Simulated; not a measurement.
## Band-structure calculation of SrIr2

The run: band-structure calculation of SrIr2 (Fd-3m, 6 atoms in the cell). Method and program: DFT r2SCAN, scalar-relativistic, plane waves, PAW, no spin polarisation.

The structure derives from an entry of the Crystallography Open Database. Figures and captions count atoms from 1; the log counts them from 0 in places.

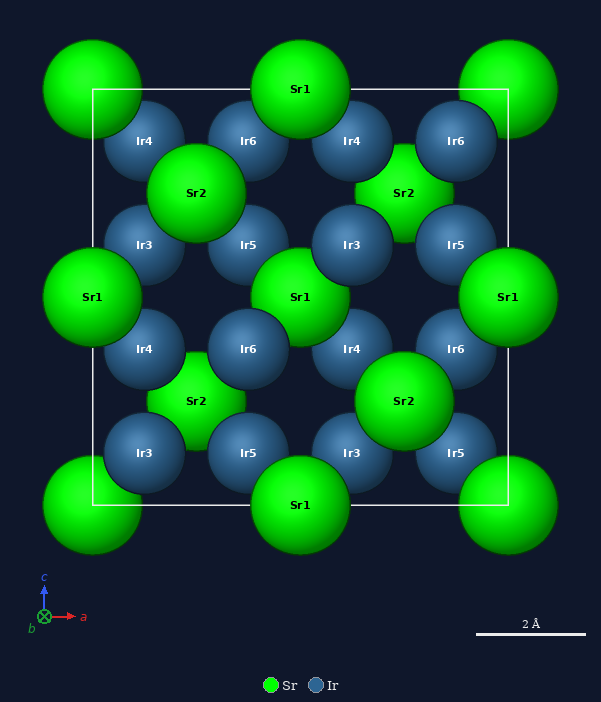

Figure 1. The input geometry (spheres-only view of the cell 4 times as large as that of the calculation, set on its symmetry axes, along the b axis; atoms are numbered from 1 in the order of the input). An atom can appear more than once, as a periodic image.

**Input**
```yaml
crystal:
  lattice:
    - [0.0, 3.8483451516, 3.8483451516]
    - [3.8483451516, 0.0, 3.8483451516]
    - [3.8483451516, 3.8483451516, 0.0]
  atoms:
    - { symbol: Sr, position: [0.5, 0.5, 0.5] }
    - { symbol: Sr, position: [0.75, 0.75, 0.75] }
    - { symbol: Ir, position: [0.125, 0.125, 0.125] }
    - { symbol: Ir, position: [0.625, 0.125, 0.125] }
    - { symbol: Ir, position: [0.125, 0.125, 0.625] }
    - { symbol: Ir, position: [0.125, 0.625, 0.125] }
basis:
  ecutwfc: 500
kpoints:
  mp_grid: { grid: [8, 8, 8] }
  band_path:
    path:
      - [[0.0, 0.0, 0.0], [0.5, 0.0, 0.5], [0.625, 0.25, 0.625]]
      - [[0.375, 0.375, 0.75], [0.0, 0.0, 0.0], [0.5, 0.5, 0.5], [0.5, 0.25, 0.75], [0.5, 0.0, 0.5]]
    npoints: 14
hamiltonian:
  xc: r2scan
scf:
  occupations: { method: gaussian, width: 0.1 }
  n_extra_bands: 15
output:
  forces: true
  stress: true
  eigenvalues: true
  populations: true
  dos: { projected: true, de: 0.02, nscf_kmesh: { grid: [12, 12, 12] } }
  bader: true
  write_density: true
  write_potential: true
  elf: true
  volumetric_format: npy
```

Run on 1 thread of Arm Neoverse V1, 24 GiB of memory available, shared host.

Run as:
```bash
dft run input.yaml --threads 1 --pin off --max-ram 2560MiB --backend cpu --events-out ev --progress --plain --runs-dir out
```

**Log**
```
scf.n_extra_bands = 15 over 44 filled bands (N_el = 88.0): the run solves 59 bands
Engine: dft, aarch64-unknown-linux-gnu
Pseudopotentials: kind: paw
Pseudopotential: Sr, paw, valence charge 10, recommended cutoff 500 eV (meta_gga), Sr.paw
Pseudopotential: Ir, paw, valence charge 17, recommended cutoff 500 eV (meta_gga), Ir.paw
Functional definition: r2SCAN
  parameter k0 = 0.174
  parameter k1 = 0.065
  parameter a1 = 4.9479
  exchange = r2scan_x(k0 = k0, k1 = k1, a1 = a1)
  correlation = r2scan_c
Crystal: 6 atoms, lattice volume = 113.986 Å³
Basis set: ecut = 500 eV, 2891 PW (Γ), exchange–correlation on 160×160×160 points (64 copies of the dense FFT grid, shifted against one another)
Bands: 59, of which v1, the nominal top of the filled ones, is band 44 counted from 1 (43 counted from 0)
Symmetry: 48 space group operations
Space group: Fd-3m (ITA 227), of the structure as read, at distance tolerance 4.8e-5 Å
k-points: 29 of 512
Non-local potential: Sr, projectors of the file, l = 0: 3, l = 1: 2, l = 2: 2
Non-local potential: Ir, projectors of the file, l = 0: 3, l = 1: 2, l = 2: 2, l = 3: 1
PAW form: soft (Blöchl's): semilocal exchange-correlation on the pseudo side does not see the compensation charge
PAW frozen core: Sr, regenerated for the run's functional (the file was generated under x = pbe(κ = 0.804, μ = 0.2195149727645171), c = pbe(β = 0.06672455060314922))
PAW frozen core: Ir, regenerated for the run's functional (the file was generated under x = pbe(κ = 0.804, μ = 0.2195149727645171), c = pbe(β = 0.06672455060314922))
PAW one-centre angular grid: Sr, 302 points (default); XC on 160 Gauss nodes
PAW one-centre angular grid: Ir, 590 points (default); XC on 160 Gauss nodes
Initial density: superposition of atomic densities (neutral atoms: chi_scale 0, normalization atom), corrected by the library's trained network
Initial wavefunctions: pseudopotential atomic-orbital guess
Functional: x = r2scan, c = r2scan; τ floored in thin density (d = 2e-4 eV/Å³)
SCF iter   1: F=—  HF=-54906.905535 eV  |F-HF|=—  |Δ(HF+E_count)|=         —  Δρ=1.55e-2  dr2=3.70e-1  dr2_τ=1.91e-1  ethr=1.77e-3  ⟨swp⟩=8.0  Hψ=7853  notcnv=0  defer=102
preconditioner: auto → Kerker (q_TF=auto, 2.613 Å⁻¹)  [metal: Δε(μ)=0.020 eV  Ē_g=10.999 eV  σ=0.100 eV  W_gap=0.11  n_scr=26 (ndim 8)  ℏωp=25.1 eV  f_vac=0.000  D(μ)=6.22/eV (n_scr^D=58)]
SCF iter   2: F=—  HF=-54907.107323 eV  |F-HF|=—  |Δ(HF+E_count)|=   2.02e-1  Δρ=7.31e-3  dr2=9.04e-2  dr2_τ=6.98e-3  ethr=4.20e-4  ⟨swp⟩=3.1  Hψ=2946  notcnv=0  defer=171
SCF iter   3: F=—  HF=-54907.097006 eV  |F-HF|=—  |Δ(HF+E_count)|=   1.03e-2  Δρ=1.97e-3  dr2=8.86e-3  dr2_τ=4.41e-4  ethr=1.03e-4  ⟨swp⟩=2.0  Hψ=1920  notcnv=0  defer=171
SCF iter   4: F=—  HF=-54907.095785 eV  |F-HF|=—  |Δ(HF+E_count)|=   1.22e-3  Δρ=5.79e-4  dr2=8.98e-4  dr2_τ=2.18e-5  ethr=1.01e-5  ⟨swp⟩=2.9  Hψ=2876  notcnv=0  defer=171
SCF iter   5: F=—  HF=-54907.095689 eV  |F-HF|=—  |Δ(HF+E_count)|=   9.65e-5  Δρ=1.86e-4  dr2=2.76e-5  dr2_τ=3.05e-6  ethr=1.02e-6  ⟨swp⟩=2.0  Hψ=2207  notcnv=0  defer=171
SCF iter   6: F=—  HF=-54907.095696 eV  |F-HF|=—  |Δ(HF+E_count)|=   7.64e-6  Δρ=3.99e-5  dr2=1.68e-6  dr2_τ=1.85e-7  ethr=3.14e-8  ⟨swp⟩=2.0  Hψ=2387  notcnv=0  defer=171
SCF iter   7: F=-54907.095698 eV  HF=-54907.095698 eV  |F-HF|=3.38e-8  |Δ(HF+E_count)|=   1.31e-6  Δρ=8.44e-6  dr2=7.00e-8  dr2_τ=3.23e-9  ethr=1.14e-10  ⟨swp⟩=15.9  Hψ=14704  notcnv=0
SCF 1 converged in 7 iterations: F = -54907.095698 eV  dr2 = 7.00e-8
  greatest PAW one-centre occupation: 1.000 electrons in one spin orbital (limit 2), on the Ir atom at site 2 (counted from 0), in its partial waves of l = 1
NSCF: frozen V_eff on 86 k-points
NSCF: frozen V_eff on 72 k-points
SCF converged after 7 iterations
Free energy (F): -54907.095698 eV
Harris-Foulkes:  -54907.095698 eV  (|F-HF|=3.38e-8)
Internal energy: -54907.064102 eV  (E = F + TS)
E sigma→0 (E₀):  -54907.079900 eV
Entropy (-TS):   -0.031596 eV (-5.266 meV/atom)
Fermi energy:    16.981098 eV
--- Per-component energies (eV) ---
  E_band       = -902.078276
  E_kinetic    = 2989.886873
  E_local      = -7720.405519  (includes V_loc(G=0)·N_el)
  E_nonlocal   = 705.302139
  E_hartree    = 2878.138408
  E_xc         = -1349.725460
  E_vxc        = -1691.252532  (∫ρ·V_xc dr)
  E_paw        = -42431.460644  (= ΣΔE_a)
  E_vpaw       = -1044.325552  (= ΣTr[D̂ρ^β])
  E_aug_tail   = -0.000068  (compensation charges beyond the density's cutoff)
  E_vtau       = 102.430274  (kinetic-family band-sum trace: ∫τ·v_τ [+ j·A + Jᵃ·Aᵃ] dr)
  E_ewald      = -9977.240183
  E_core_change = -1.559647  (= ΣΔE_core)
  E_smearing   = -0.031596  (= −TS)
  E_closure    = 0.000000  (closes the sum)
  Σ components = -54907.095698   (vs F -54907.095698, Δ=0.00e0)
--- Forces (eV/Å), atoms counted from 1 ---
  atom   1  Sr     0.00000000     0.00000000     0.00000000
  atom   2  Sr     0.00000000    -0.00000000     0.00000000
  atom   3  Ir     0.00000000    -0.00000000     0.00000000
  atom   4  Ir     0.00000000    -0.00000000    -0.00000000
  atom   5  Ir     0.00000000     0.00000000     0.00000000
  atom   6  Ir     0.00000000    -0.00000000    -0.00000000
  max |Σ_I F_I| component: 1.50e-17 eV/Å
--- Stress (GPa, compression-positive) ---
       -0.000617      -0.000000       0.000000
       -0.000000      -0.000617       0.000000
       -0.000000       0.000000      -0.000617
  P = ⅓ Tr σ = -0.0006 GPa (-0.006 kbar)
--- Band table (eV; the first three rows and the last of 29) ---
  k-point 0: bands = ["-76.5518", "-76.5025", "-76.5025", "-76.5025", "-33.4944", "-33.0107", "-33.0107", "-33.0107", "-32.7595", "-32.7595", "-32.6106", "-32.6106", "-32.6106", "-32.5172", "-32.5172", "-32.5172", "-18.4738", "-18.2628", "-0.2389", "-0.2389", "-0.2389", "0.2916", "0.2916", "0.2916", "8.5723", "11.5802", "11.6788", "11.6788", "11.6788", "13.0833", "13.0833", "13.7401", "13.7401", "13.7401", "16.4066", "16.4066", "16.4066", "16.6331", "16.6331", "16.6331", "16.7651", "16.7651", "17.9942", "17.9942", "18.3079", "18.4507", "18.4507", "18.4507", "19.4035", "19.4035", "19.4035", "21.9827", "21.9827", "21.9827", "25.8708", "25.8708", "25.9304", "25.9304", "25.9304"]
  k-point 1: bands = ["-76.5504", "-76.5039", "-76.5025", "-76.5025", "-33.4778", "-33.0132", "-33.0047", "-33.0047", "-32.7556", "-32.7556", "-32.6262", "-32.6128", "-32.6128", "-32.5252", "-32.5252", "-32.5171", "-18.4674", "-18.2689", "-0.2449", "-0.2449", "-0.2339", "0.2757", "0.3000", "0.3000", "8.7386", "11.6978", "11.7618", "11.7724", "11.7724", "13.1412", "13.1412", "13.6556", "13.7675", "13.7675", "16.1342", "16.2795", "16.2795", "16.4143", "16.4143", "16.6166", "16.7127", "16.7127", "17.6343", "17.8375", "17.8375", "18.4258", "18.5067", "18.5067", "19.4034", "19.7957", "19.7957", "21.8513", "21.8513", "22.3406", "25.6467", "25.6467", "25.9223", "25.9223", "26.1390"]
  k-point 2: bands = ["-76.5466", "-76.5077", "-76.5025", "-76.5025", "-33.4341", "-33.0213", "-32.9900", "-32.9900", "-32.7434", "-32.7434", "-32.6658", "-32.6217", "-32.6217", "-32.5445", "-32.5445", "-32.5171", "-18.4501", "-18.2853", "-0.2585", "-0.2585", "-0.2440", "0.2636", "0.3190", "0.3190", "9.1823", "11.8708", "12.0096", "12.0096", "12.1499", "13.3211", "13.3211", "13.4535", "13.8793", "13.8793", "15.4588", "15.8379", "15.8379", "15.9825", "15.9825", "16.2077", "16.5773", "16.6537", "16.6537", "17.2739", "17.2739", "18.5532", "19.1200", "19.1200", "19.4032", "20.3210", "20.3210", "21.5657", "21.5657", "22.7939", "25.3328", "25.3328", "26.0077", "26.0279", "26.0279"]
  k-point 28: bands = ["-76.5272", "-76.5272", "-76.5025", "-76.5025", "-33.2099", "-33.2099", "-32.9213", "-32.9213", "-32.7359", "-32.7359", "-32.6807", "-32.6807", "-32.6068", "-32.6068", "-32.5712", "-32.5712", "-18.3667", "-18.3667", "-0.3776", "-0.3776", "0.0232", "0.0232", "0.4218", "0.4218", "11.2995", "11.2995", "12.9398", "12.9398", "13.4678", "13.4678", "13.4824", "13.4824", "14.2028", "14.2028", "14.3578", "14.3578", "14.8022", "14.8022", "15.0980", "15.0980", "16.0715", "16.0715", "16.1250", "16.1250", "17.3022", "17.3022", "18.6695", "18.6695", "21.3013", "21.3013", "21.6138", "21.6138", "22.8632", "22.8632", "24.1931", "24.1931", "24.5671", "24.5671", "26.4990"]
--- Löwdin populations: 6 sites ---
  site symbol       q [e]
     0     Sr      8.5582
     1     Sr      8.5582
     2     Ir     17.3751
     3     Ir     17.3751
     4     Ir     17.3751
     5     Ir     17.3751
  spilling = 0.015717 (of n_electrons = 88.000000)
--- Bader charges: 6 sites ---
  site symbol  charge [e]  shift [e]
     0     Sr      1.3305     0.0000
     1     Sr      1.3305     0.0000
     2     Ir     -0.6652     0.0000
     3     Ir     -0.6652     0.0000
     4     Ir     -0.6652     0.0000
     5     Ir     -0.6652     0.0000
  estimated error of the sums over rays = 2.4e-4 e
```

**File bader_charges.tsv**
```
# site	symbol	x_ang	y_ang	z_ang	partial_charge_e	electrons	volume_ang3	relative_density_drop	shared_charge_e	partial_wave_shift_e
# quadrature_error_electrons = 2.4e-4
0	Sr	3.8483	3.8483	3.8483	1.33047	36.66953	15.71	-	1.33047	0.00000
1	Sr	5.7725	5.7725	5.7725	1.33046	36.66954	15.71	-	1.33046	0.00000
2	Ir	0.9621	0.9621	0.9621	-0.66524	77.66524	20.64	-	-0.66524	0.00000
3	Ir	0.9621	2.8863	2.8863	-0.66523	77.66523	20.64	-	-0.66523	0.00000
4	Ir	2.8863	2.8863	0.9621	-0.66523	77.66523	20.64	-	-0.66523	0.00000
5	Ir	2.8863	0.9621	2.8863	-0.66524	77.66524	20.64	-	-0.66524	0.00000
```

**File populations.tsv**
```
# site	symbol	l	j	q
# orbitals = lowdin
# n_electrons = 88.000000
# spilling = 0.015717
0	Sr	0_4S	-	1.959998
0	Sr	0_5S	-	0.615282
0	Sr	1_4P	-	5.982922
1	Sr	0_4S	-	1.959998
1	Sr	0_5S	-	0.615282
1	Sr	1_4P	-	5.982922
2	Ir	0_5S	-	1.989352
2	Ir	0_6S	-	1.196524
2	Ir	1_5P	-	5.994462
2	Ir	2_5D	-	8.194780
3	Ir	0_5S	-	1.989352
3	Ir	0_6S	-	1.196524
3	Ir	1_5P	-	5.994462
3	Ir	2_5D	-	8.194780
4	Ir	0_5S	-	1.989352
4	Ir	0_6S	-	1.196524
4	Ir	1_5P	-	5.994462
4	Ir	2_5D	-	8.194780
5	Ir	0_5S	-	1.989352
5	Ir	0_6S	-	1.196524
5	Ir	1_5P	-	5.994462
5	Ir	2_5D	-	8.194780
```

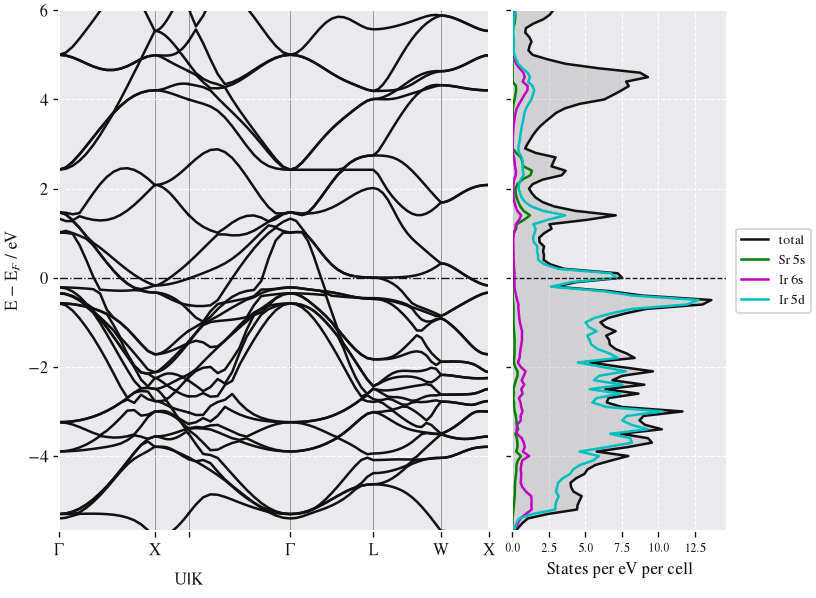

Figure 2. Band structure along Γ–X–U|K–Γ–L–W–X and density of states (projected on Löwdin-orthogonalised atomic shells), with energies from the Fermi level. Bands cross the Fermi level: a metal at this level of theory.

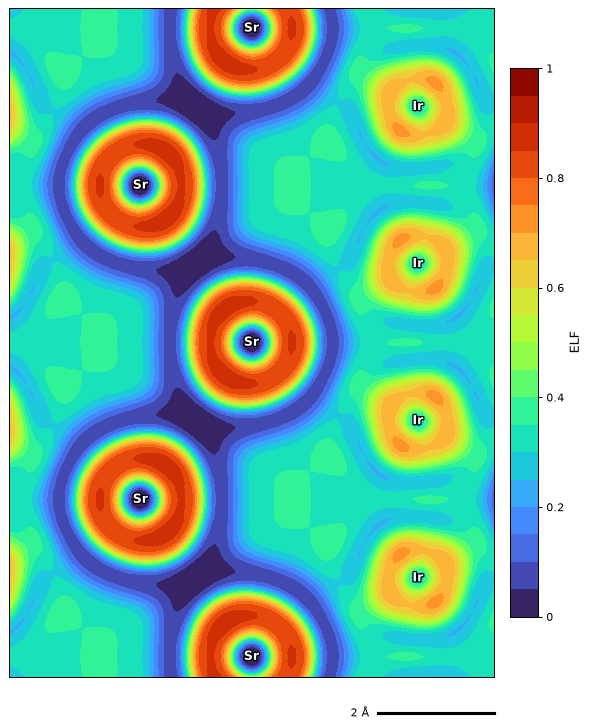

Figure 3. Electron localisation function on the (101) plane of the conventional cell. The section cuts through Sr and Ir sites. Ir–Ir (2.72 Å): the ELF is about 0.35 at the midpoint (no localised pair between them). Sr–Ir (3.19 Å): the ELF is about 0.15 at the midpoint (no shared electron pair). Sr–Sr (3.33 Å): the ELF is about 0 at the midpoint; no shared electron pair. The strong features right at Sr and Ir lie inside the PAW spheres (semicore, d or f shells) and say nothing about bonding. The fields are those of the smooth PAW valence density.

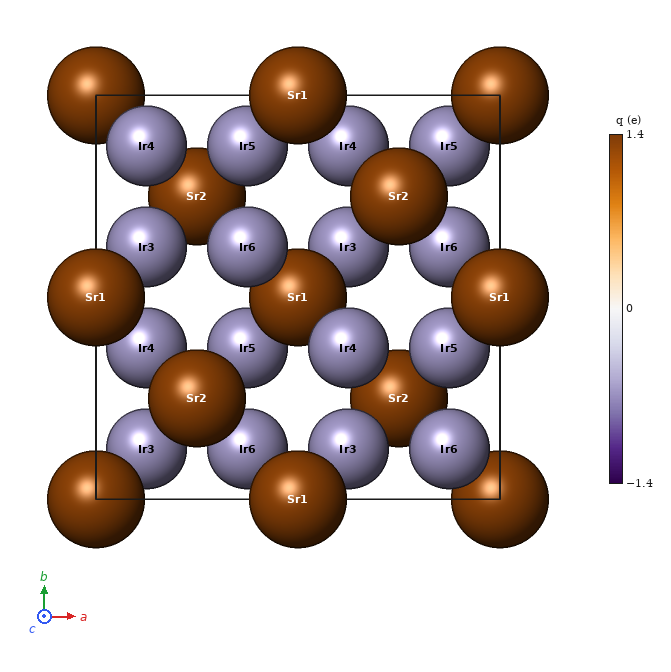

Figure 4. Bader charges, as the colour of each atom (spheres-only view of the cell 4 times as large as that of the calculation, set on its symmetry axes, along the c axis; atoms are numbered from 1 in the order of the input). By element: Sr +1.33 and Ir −0.67 e.

**Summary**

| quantity | value |
| --- | --- |
| outcome | converged |
| space group (tolerance 0.01 Å) | Fd-3m (227) |
| electrons treated | 88 |
| free energy | −54907.0957 eV |
| Fermi energy | 16.981 eV |
| gap on the k-point mesh | none (metallic) |
| pressure | 0.00 GPa |
| largest force (length of the vector) | under 0.001 eV/Å |
| wall time | 2.1 min |
| peak memory | 0.8 GiB |

Spin–orbit coupling is left out, which matters for Ir.
